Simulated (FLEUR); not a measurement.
**Energy of PdTe2 along an even scaling of the cell**

System: PdTe2 (P-3m1, 3 atoms in the cell).
Method: Kohn-Sham DFT of a periodic cell, RPBE, all-electron, no spin polarisation (FLEUR MaX-R8.1 (later development tree)).

The 5 runs differ only in the geometry, by an even scaling of the cell at fixed fractional positions. The structure derives from an entry of the Crystallography Open Database.

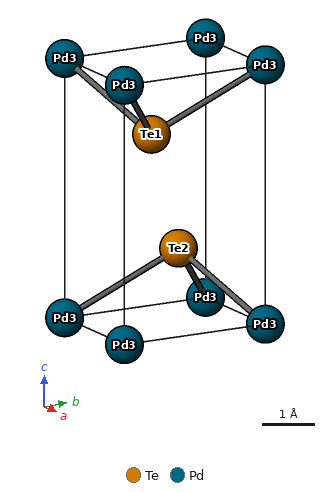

Figure 1. The structure of run 3 (ball-and-stick view of the cell of the calculation, seen slightly off an axis; atoms are numbered from 1 in the order of the input).

## Input of run 3
```
<?xml version="1.0" encoding="UTF-8" standalone="no"?>
<fleurInput fleurInputVersion="0.39">
   <comment>
      Te2Pd                                                                                               
   </comment>
   <calculationSetup>
      <cutoffs Kmax="4.58" Gmax="14.2" GmaxXC="14.2" numbands="0"/>
      <scfLoop itmax="60" minDistance="0.00001" maxIterBroyd="15" imix="Anderson" alpha="0.05" precondParam="0.0" spinf="2.0" sdNocoIR="T"/>
      <coreElectrons ctail="T" frcor="F" kcrel="0" coretail_lmax="0"/>
      <xcFunctional name="Rpbe" relativisticCorrections="F"/>
      <magnetism jspins="1"/>
      <soc l_soc="F" theta="0.0" phi="0.0" spav="F"/>
      <expertModes spex="0" secvar="F"/>
      <geometryOptimization l_f="F" forcealpha="1.0" forcemix="BFGS" epsdisp="0.00001" epsforce="0.00001"/>
      <ldaU l_linMix="F" mixParam="0.05" spinf="1.0"/>
   </calculationSetup>
   <cell>
      <bzIntegration valenceElectrons="62.0" mode="hist" fermiSmearingEnergy="0.00183747">
         <kPointListSelection listName="default-1"/>
         <!-- k-points included here -->
         <xi:include xmlns:xi="http://www.w3.org/2001/XInclude" href="kpts.xml"> </xi:include>
      </bzIntegration>
      <!-- symmetry operations included here -->
      <xi:include xmlns:xi="http://www.w3.org/2001/XInclude" href="sym.xml"> </xi:include>
      <bulkLattice scale="1.0000000000">
         <bravaisMatrix>
            <row-1>    7.6278795019479002     0.0000000000000000     0.0000000000000000</row-1>
            <row-2>   -3.8139397509739501     6.6059374257390404     0.0000000000000000</row-2>
            <row-3>    0.0000000000000000     0.0000000000000000     9.6871140599245198</row-3>
         </bravaisMatrix>
      </bulkLattice>
   </cell>
   <atomSpecies>
      <species name="Tellurium (Te)" element="Te" atomicNumber="52">
         <mtSphere radius="2.14" gridPoints="731" logIncrement="0.018"/>
         <atomicCutoffs lmax="9" lnonsphr="7"/>
         <electronConfig flipSpins="F">
            <coreConfig>(1s1/2) (2s1/2) (2p1/2) (2p3/2) (3s1/2) (3p1/2) (3p3/2) (4s1/2) (3d3/2) (3d5/2)</coreConfig>
            <valenceConfig>(4p1/2) (4p3/2) (5s1/2) (4d3/2) (4d5/2) (5p1/2) (5p3/2)</valenceConfig>
            <stateOccupation state="(5p1/2)" spinUp="0.666667" spinDown="0.666667"/>
            <stateOccupation state="(5p3/2)" spinUp="1.333333" spinDown="1.333333"/>
         </electronConfig>
         <energyParameters s="5" p="5" d="5" f="4"/>
         <lo type="SCLO" l="1" n="4" eDeriv="0"/>
         <lo type="SCLO" l="1" n="4" eDeriv="1"/>
         <lo type="SCLO" l="2" n="4" eDeriv="0"/>
         <lo type="SCLO" l="2" n="4" eDeriv="1"/>
         <lo type="SCLO" l="0" n="5" eDeriv="2"/>
         <lo type="SCLO" l="3" n="4" eDeriv="2"/>
      </species>
      <species name="Palladium (Pd)" element="Pd" atomicNumber="46">
         <mtSphere radius="2.38" gridPoints="811" logIncrement="0.016"/>
         <atomicCutoffs lmax="10" lnonsphr="8"/>
         <electronConfig flipSpins="F">
            <coreConfig>(1s1/2) (2s1/2) (2p1/2) (2p3/2) (3s1/2) (3p1/2) (3p3/2) (3d3/2) (3d5/2)</coreConfig>
            <valenceConfig>(4s1/2) (4p1/2) (4p3/2) (5s1/2) (4d3/2) (4d5/2)</valenceConfig>
            <stateOccupation state="(5s1/2)" spinUp="0.500000" spinDown="0.500000"/>
            <stateOccupation state="(4d3/2)" spinUp="1.800000" spinDown="1.800000"/>
            <stateOccupation state="(4d5/2)" spinUp="2.700000" spinDown="2.700000"/>
         </electronConfig>
         <energyParameters s="5" p="5" d="4" f="4"/>
         <lo type="SCLO" l="0" n="4" eDeriv="0"/>
         <lo type="SCLO" l="1" n="4" eDeriv="0"/>
         <lo type="SCLO" l="1" n="4" eDeriv="1"/>
         <lo type="SCLO" l="2" n="4" eDeriv="2"/>
         <lo type="SCLO" l="3" n="4" eDeriv="2"/>
      </species>
   </atomSpecies>
   <atomGroups>
      <atomGroup species="Tellurium (Te)">
         <relPos label="                   1">-1.000/3.000 1.000/3.000 -1.000/4.000</relPos>
         <relPos label="                   2">1.000/3.000 -1.000/3.000 1.000/4.000</relPos>
         <force calculate="T" relaxXYZ="TTT"/>
      </atomGroup>
      <atomGroup species="Palladium (Pd)">
         <relPos label="                   3">.0000000000 .0000000000 .0000000000</relPos>
         <force calculate="T" relaxXYZ="TTT"/>
      </atomGroup>
   </atomGroups>
   <output dos="F" band="F" slice="F">
      <checks vchk="F" cdinf="F"/>
      <bandDOS minEnergy="-.5*Htr" maxEnergy="0.5*Htr" sigma="0.015" storeEVData="T"/>
      <vacuumDOS vacdos="F" integ="F" star="F" nstars="0" locx1="0.0" locy1="0.0" locx2="0.0" locy2="0.0" nstm="0" tworkf="0.0"/>
      <unfoldingBand unfoldBand="F" supercellX="1" supercellY="1" supercellZ="1"/>
      <plotting iplot="0" polar="F">
         <plot TwoD="T" vec1="  1.0  0.0  0.0" vec2="  0.0  1.0  0.0" vec3="  0.0  0.0  1.0" zero="  0.0  0.0  0.0" file="plot"/>
      </plotting>
      <chargeDensitySlicing numkpt="0" minEigenval="0.0" maxEigenval="0.0" nnne="0" pallst="F"/>
      <specialOutput eonly="F"/>
      <moessbauerParams electricFieldGradient="T" isomerShift="T" coreHyperfine="T" valenceHyperfine="T"/>
      <magneticCircularDichroism mcd="F" energyLo="-10.0" energyUp="0.0"/>
   </output>
  <!-- We include the file relax.xml here to enable relaxations (see documentation) -->
  <xi:include xmlns:xi="http://www.w3.org/2001/XInclude" href="relax.xml"> <xi:fallback/> </xi:include>
</fleurInput>
```

Command:
```bash
inpgen -f crystal.txt -profile fastHighL; fleur_MPI
```

Run 4 has the same physical settings and fractional positions; its lattice vectors (Å) are:
```
   4.089618    0.000000    0.000000
  -2.044809    3.541713    0.000000
   0.000000    0.000000    5.193658
```

## Results, with one run withheld

| run | volume per atom (Å³) | free energy per atom, from the lowest run given (meV) |
| --- | --- | --- |
| 1 | 22.664 | 168.57 |
| 2 | 23.147 | 121.99 |
| 3 | 24.111 | 53.29 |
| 4 | 25.075 | ? |
| 5 | 25.558 | 0.00 |

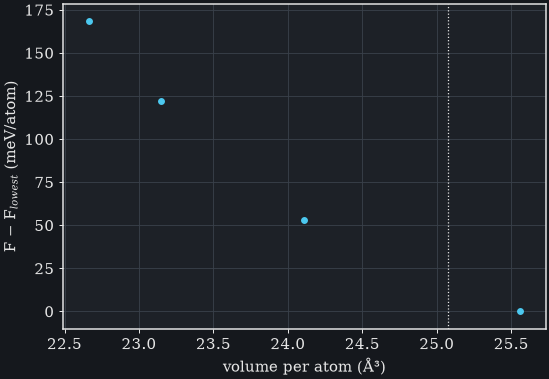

Figure 2. Free energy per atom of the runs given; the dotted line marks run 4.

Fit the runs given and predict run 4.

A quadratic polynomial in V^(−2/3) (the Birch–Murnaghan form), fitted to the 4 runs given, misses them by at most 0.05 meV per atom. With x = V^(−2/3) − 0.12076 Å⁻², it reads F = 70.277 + 19163 x + 1.1627e+06 x² (meV per atom). At run 4 it gives 11.91 meV per atom, and the run itself gives 12.04. The fit has no minimum inside this range.

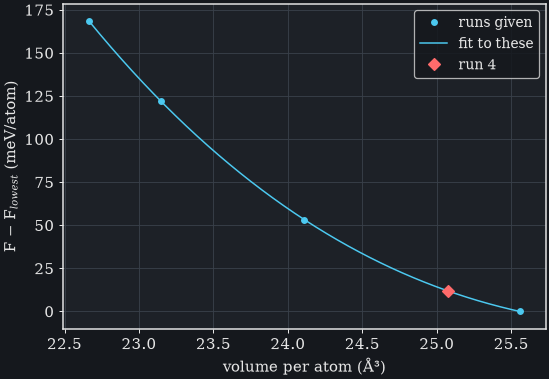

Figure 3. The fit and the withheld run.

## Output (run 4)
```
Welcome to FLEUR        (www.flapw.de)
      MaX-Release 8.1          (www.max-centre.eu)

 ========== k-point set info ==========
 Selected k-point list: default-1
 k-point list type: mesh
 8 x 8 x 5
 Number of k points: 40

 ------------Calculation Setup---------------------------
 Number of MPI-tasks      :            1
 Number of PE/node        :            1
 Number of OMP-threads    :            1
 Most efficient MPI parallelization for:
           1           2           4           5           8          10          20          40
 Additional eigenvalue parallelization possible
 Number of basis functions:          981
 Approximate size of matrices (H+S) per k-point:         0.014 GB
 --------------------------------------------------------

 Iteration:     1   Distance:       9.18815657 me/bohr^3

 Iteration:     2   Distance:       8.00138569 me/bohr^3

 Iteration:     3   Distance:       4.59031392 me/bohr^3

 Iteration:     4   Distance:       2.36320046 me/bohr^3

 Iteration:     5   Distance:       2.49660018 me/bohr^3

 Iteration:     6   Distance:       0.48279555 me/bohr^3

 Iteration:     7   Distance:       0.59860993 me/bohr^3

 Iteration:     8   Distance:       0.09242530 me/bohr^3

 Iteration:     9   Distance:       0.06608450 me/bohr^3

 Iteration:    10   Distance:       0.01950704 me/bohr^3

 Iteration:    11   Distance:       0.00927873 me/bohr^3

 Iteration:    12   Distance:       0.00648337 me/bohr^3

 Iteration:    13   Distance:       0.00143266 me/bohr^3

 Iteration:    14   Distance:       0.00021365 me/bohr^3

 Iteration:    15   Distance:       0.00018882 me/bohr^3

 Iteration:    16   Distance:       0.00017344 me/bohr^3

 Iteration:    17   Distance:       0.00010259 me/bohr^3

 Iteration:    18   Distance:       0.00006430 me/bohr^3

 Iteration:    19   Distance:       0.00002708 me/bohr^3

 Iteration:    20   Distance:       0.00001592 me/bohr^3

 Iteration:    21   Distance:       0.00000406 me/bohr^3

 ********************************************************************
 Run finished successfully
 Stop message:
   all done
 ********************************************************************
```

Timing: 5 timed runs behind this (RPBE equation of state; inputs of 3 atoms) took 3.2 to 4 min of wall time each (median 3.5 min), on one thread of Arm Neoverse V2. The hosts were shared with other jobs.
